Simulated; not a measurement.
# Single-point calculation, with input and output: Cs2O

System: Cs2O (R-3m, 3 atoms in the cell).
Method: DFT, PBEsol, all-electron LAPW, scalar-relativistic; levels at fixed fractional wave vectors of a strained or displaced cell, no spin polarisation.

The structure derives from an entry of the Crystallography Open Database. It belongs to a series of runs on one base structure; here: under 7 GPa.

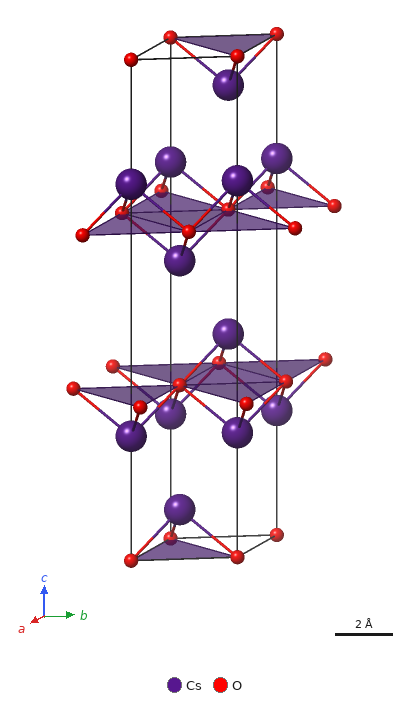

Figure 1. The structure (polyhedral view of the cell 3 times as large as that of the calculation, set on its symmetry axes, seen slightly off an axis; polyhedra are completed across the faces of the cell).

Input:
```yaml
crystal:
  lattice:
    - [1.89742253607, 1.09547741196, 6.04994261912]
    - [-1.89742253607, 1.09547741196, 6.04994261912]
    - [0.0, -2.19095482393, 6.04994261912]
  atoms:
    - { symbol: Cs, position: [0.248470995218, 0.248470995218, 0.248470995218] }
    - { symbol: Cs, position: [0.751529004782, 0.751529004782, 0.751529004782] }
    - { symbol: O, position: [0.0, 0.0, 0.0] }
kpoints:
  mp_grid: { grid: [6, 6, 6] }
scf:
  occupations: { method: fixed }
  convergence: { dr2_threshold: 1.0e-10 }
hamiltonian:
  xc: pbesol
  pseudopotentials: { kind: all_electron, lapw: { basis_error: 0.0005 } }
output:
  forces: true
  stress: true
  eigenstates:
    kpoints:
      - [0.0, 0.0, 0.0]
      - [0.0, 0.0, 0.5]
      - [0.0, 0.5, 0.0]
      - [0.5, 0.0, 0.0]
      - [-0.5, -0.5, -0.5]
      - [-0.5, 0.0, -0.5]
      - [-0.5, -0.5, 0.0]
      - [0.0, -0.5, -0.5]
  eigenvalues: true
```

Command:
```bash
dft run input.yaml --threads 1 --pin off --max-ram 3072MiB --backend cpu --events-out ev --progress --plain --runs-dir out
```

What the program printed:
```
LAPW: plane waves up to 7.782 Å⁻¹, error target 5.0e-4 eV per atom; small_component_spin mean_spin; O in spheres of 1.242 Å, 6 of its electrons in bands, Dirac shells []; Cs in spheres of 1.436 Å, 27 of its electrons in bands, Dirac shells [] (how accurate: hamiltonian.pseudopotentials.lapw.basis_error, Limitations)
Engine: dft, aarch64-unknown-linux-gnu
Pseudopotentials: kind: all_electron
Pseudopotential: Cs, LAPW, valence charge 27, lapw/all_electron/scalar/gaussian/Cs, Koelling and Harmon's equation, gaussian nucleus
Pseudopotential: O, LAPW, valence charge 6, lapw/all_electron/scalar/gaussian/O, Koelling and Harmon's equation, gaussian nucleus
Functional definition: PBEsol
  exchange = pbesol_x
  correlation = pbesol_c
davidson cushion auto → on  (no smearing: the cushion is to keep the highest requested band from converging to the state above it; pin scf.eigensolver.cushion to override)
Crystal: 3 atoms, lattice volume = 75.452 Å³
Basis set: ecut = 230.705902133918 eV, 609 PW (Γ), FFT grids on a1−a3, a2−a3, a3, exchange–correlation at level 2
Bands: 36, of which v1, the nominal top of the filled ones, is band 30 counted from 1 (29 counted from 0)
Symmetry: 12 space group operations
Space group: R-3m (ITA 166), of the structure as read, at distance tolerance 4.2e-5 Å
k-points: 32 of 216
Non-local potential: Cs, projectors of the file, none
Non-local potential: O, projectors of the file, none
Initial density: superposition of atomic densities (chi_scale 0.1, normalization cell, long waves kept (reshape's long-wave potential 0.08 eV rms))
Initial wavefunctions: plane waves of lowest kinetic energy (no species holds an atomic orbital)
Functional: x = pbesol(κ = 0.804, μ = 0.12345679012345678), c = pbesol(β = 0.046)
iter 1 solved again at ethr=1.31e-2 eV; its pass at ethr=1.00e-1 eV (dr2=7.87e0 eV) is discarded
SCF iter   1: F=—  HF=-425648.336765 eV  |F-HF|=—  |Δ(HF+E_count)|=         —  Δρ=6.18e-2  dr2=7.87e0  ethr=1.31e-2  ⟨swp⟩=2.0  Hψ=7746  notcnv=0
preconditioner: auto → Resta (q_TF=auto, 2.626 Å⁻¹)  ε∞=2.8  [insulator: Δε(μ)=6.112 eV  Ē_g=15.397 eV  n_scr=28 (ndim 8)  ℏωp=20.9 eV  f_vac=0.006  ε∞_Penn≈2.8]
SCF iter   2: F=—  HF=-425645.038507 eV  |F-HF|=—  |Δ(HF+E_count)|=    3.30e0  Δρ=2.45e-2  dr2=8.97e-1  ethr=1.31e-2  ⟨swp⟩=3.0  Hψ=3976  notcnv=0
SCF iter   3: F=—  HF=-425643.674120 eV  |F-HF|=—  |Δ(HF+E_count)|=    1.36e0  Δρ=2.50e-2  dr2=1.28e0  ethr=1.49e-3  ⟨swp⟩=3.0  Hψ=4247  notcnv=0
SCF iter   4: F=—  HF=-425643.848966 eV  |F-HF|=—  |Δ(HF+E_count)|=         —  Δρ=2.40e-2  dr2=1.34e0  ethr=1.49e-3  ⟨swp⟩=3.2  Hψ=4185  notcnv=0
the basis was enlarged: its passes take 1020.0 KiB over the memory plan, 1 of 1 planned eigensolver slots
SCF iter   5: F=—  HF=-425643.441575 eV  |F-HF|=—  |Δ(HF+E_count)|=   4.07e-1  Δρ=1.26e-2  dr2=3.24e-1  ethr=1.49e-3  ⟨swp⟩=2.1  Hψ=3718  notcnv=0
iter 6 solved again at ethr=5.36e-5 eV; its pass at ethr=5.41e-4 eV (dr2=3.22e-2 eV) is discarded
SCF iter   6: F=—  HF=-425643.316894 eV  |F-HF|=—  |Δ(HF+E_count)|=   1.25e-1  Δρ=4.01e-3  dr2=3.22e-2  ethr=5.36e-5  ⟨swp⟩=2.0  Hψ=6601  notcnv=0
SCF iter   7: F=—  HF=-425643.308229 eV  |F-HF|=—  |Δ(HF+E_count)|=   8.67e-3  Δρ=1.99e-3  dr2=8.77e-3  ethr=5.36e-5  ⟨swp⟩=2.0  Hψ=3966  notcnv=0
SCF iter   8: F=—  HF=-425643.305234 eV  |F-HF|=—  |Δ(HF+E_count)|=   3.00e-3  Δρ=2.44e-4  dr2=1.32e-4  ethr=1.46e-5  ⟨swp⟩=3.0  Hψ=4070  notcnv=0
SCF iter   9: F=—  HF=-425643.305195 eV  |F-HF|=—  |Δ(HF+E_count)|=   3.83e-5  Δρ=4.65e-5  dr2=4.75e-6  ethr=2.21e-7  ⟨swp⟩=3.0  Hψ=4125  notcnv=0
SCF iter  10: F=—  HF=-425643.305197 eV  |F-HF|=—  |Δ(HF+E_count)|=   1.83e-6  Δρ=7.74e-6  dr2=1.19e-7  ethr=7.91e-9  ⟨swp⟩=3.1  Hψ=4274  notcnv=0
SCF iter  11: F=—  HF=-425643.305197 eV  |F-HF|=—  |Δ(HF+E_count)|=   1.46e-9  Δρ=1.72e-6  dr2=4.21e-9  ethr=1.98e-10  ⟨swp⟩=3.0  Hψ=4188  notcnv=0
SCF iter  12: F=—  HF=-425643.305197 eV  |F-HF|=—  |Δ(HF+E_count)|=  1.75e-10  Δρ=6.41e-7  dr2=2.79e-10  ethr=7.02e-12  ⟨swp⟩=3.0  Hψ=4284  notcnv=0
SCF iter  13: F=-425643.305197 eV  HF=-425643.305197 eV  |F-HF|=2.33e-10  |Δ(HF+E_count)|=  2.33e-10  Δρ=1.24e-7  dr2=1.71e-11  ethr=5.83e-12 (applied; sched 1.00e-12)  ⟨swp⟩=3.0  Hψ=4117  notcnv=0
SCF 1 converged in 13 iterations: F = -425643.305197 eV  dr2 = 1.71e-11
```

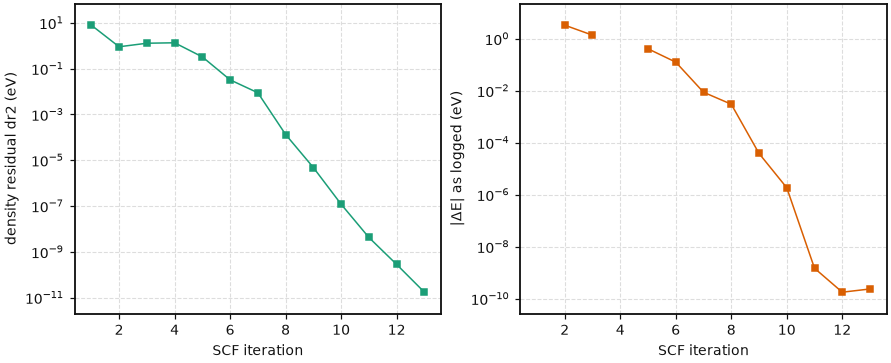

Figure 2. Convergence of the self-consistent field: density residual dr2 and size of the energy change against the SCF iteration. The residual falls almost steadily, with no more than small rises.

```
NSCF: frozen V_eff on 8 k-points
SCF converged after 13 iterations
Free energy (F): -425643.305197 eV
Harris-Foulkes:  -425643.305197 eV  (|F-HF|=2.33e-10)
Internal energy: -425643.305197 eV  (E = F + TS)
E sigma→0 (E₀):  -425643.305197 eV
Fermi energy:    12.128168 eV
--- Per-component energies (eV) ---
  E_band       = -3565.242340
  E_kinetic    = 452332.770755
  E_xc         = -10541.375952
  E_electrostatic = -867434.700001  (all electrons and nuclei)
  E_smearing   = -0.000000  (= −TS)
  E_closure    = 0.000000  (closes the sum)
  E_atoms      = -425633.382677  (free atoms, spherical and without spin; not in F)
  Σ components = -425643.305197   (vs F -425643.305197, Δ=0.00e0)
  Basis errors (estimates in eV, not in F): energy 3.0e-4 per atom: plane waves 2.7e-4 (1.4e-4 summed), levels above the bands 0.0e0, relativity 3.7e-9, radial functions 2.9e-5, core shells 2.8e-8; eigenvalues (radial functions only) 2.6e-5; not estimated: angular momenta, meshes, grids; target (lapw.basis_error) 5.0e-4; muffin-tin radii O 1.242 Å, Cs 1.436 Å
--- Forces (eV/Å), atoms counted from 1 ---
  atom   1  Cs     0.00000000     0.00000000    -0.00242846
  atom   2  Cs     0.00000000    -0.00000000     0.00242846
  atom   3  O      0.00000000     0.00000000    -0.00000000
  max |Σ_I F_I| component: 7.89e-31 eV/Å
--- Stress (GPa, compression-positive) ---
        7.003001       0.000000       0.000000
        0.000000       7.003001      -0.000000
        0.000000      -0.000000       7.011789
  P = ⅓ Tr σ = 7.0059 GPa (70.059 kbar)
--- Band table (eV; the first three rows and the last of 32) ---
  k-point 0: bands = ["-201.8808", "-201.8808", "-142.5100", "-142.5100", "-142.5100", "-142.5100", "-142.5074", "-142.5074", "-56.1811", "-56.1811", "-56.1808", "-56.1808", "-56.1786", "-56.1784", "-56.1707", "-56.1707", "-56.1706", "-56.1706", "-9.6505", "-8.9165", "-2.9922", "3.2036", "4.8832", "4.8832", "5.1909", "5.1909", "5.3027", "11.0378", "11.2769", "11.2769", "14.4405", "15.7618", "17.4938", "17.4938", "17.9288", "18.4328"]
  k-point 1: bands = ["-201.8808", "-201.8808", "-142.5100", "-142.5100", "-142.5100", "-142.5100", "-142.5074", "-142.5074", "-56.1811", "-56.1810", "-56.1808", "-56.1807", "-56.1785", "-56.1784", "-56.1708", "-56.1707", "-56.1706", "-56.1706", "-9.5124", "-8.8704", "-3.0161", "3.0686", "4.1602", "4.7397", "4.9040", "5.0117", "5.2166", "11.1910", "11.4173", "11.4264", "15.2784", "16.1146", "16.6173", "17.3308", "17.9041", "18.6537"]
  k-point 2: bands = ["-201.8808", "-201.8808", "-142.5100", "-142.5100", "-142.5100", "-142.5100", "-142.5074", "-142.5074", "-56.1810", "-56.1808", "-56.1808", "-56.1806", "-56.1784", "-56.1783", "-56.1708", "-56.1707", "-56.1707", "-56.1706", "-9.1842", "-8.8040", "-3.1263", "3.0602", "3.0840", "4.3363", "4.4982", "4.6635", "4.7253", "11.2455", "11.6512", "11.8147", "15.5811", "15.7805", "16.4469", "17.8944", "18.5663", "19.1015"]
  k-point 31: bands = ["-201.8808", "-201.8808", "-142.5100", "-142.5100", "-142.5100", "-142.5100", "-142.5074", "-142.5074", "-56.1810", "-56.1810", "-56.1809", "-56.1809", "-56.1785", "-56.1785", "-56.1707", "-56.1707", "-56.1706", "-56.1706", "-9.3185", "-9.3048", "-2.8663", "3.4464", "4.8264", "4.9371", "4.9371", "5.1288", "5.1288", "10.9376", "11.3010", "11.3010", "15.0742", "15.7967", "17.6345", "17.6345", "17.7183", "18.5686"]
```

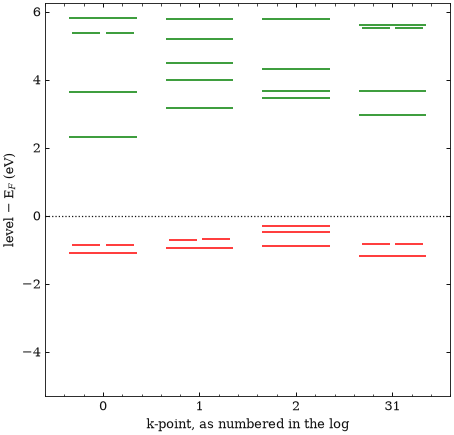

Figure 3. Kohn–Sham levels near the Fermi level (dotted) at the few k-points that the log prints; levels within 0.02 eV of each other stand side by side. Among these points the highest filled and lowest empty levels are 2.63 eV apart; the gap on the full mesh, 2.06 eV, has an edge at a point that isn't printed.

Summary:

```csv
quantity,value
outcome,converged
space group (tolerance 0.01 Å),R-3m (166)
electrons in bands (core shells apart),60
free energy,−425643.3052 eV
Fermi energy,12.128 eV
gap on the k-point mesh,2.06 eV
pressure,7.01 GPa
largest force (length of the vector),0.002 eV/Å
hardware,"1 thread of Arm Neoverse V1, 112 GiB of memory available, shared host"
wall time,30 s
peak memory,0.36 GiB
```

Remarks:

The cell is under a pressure of 7.0 GPa at this level, so it is not at its equilibrium volume.
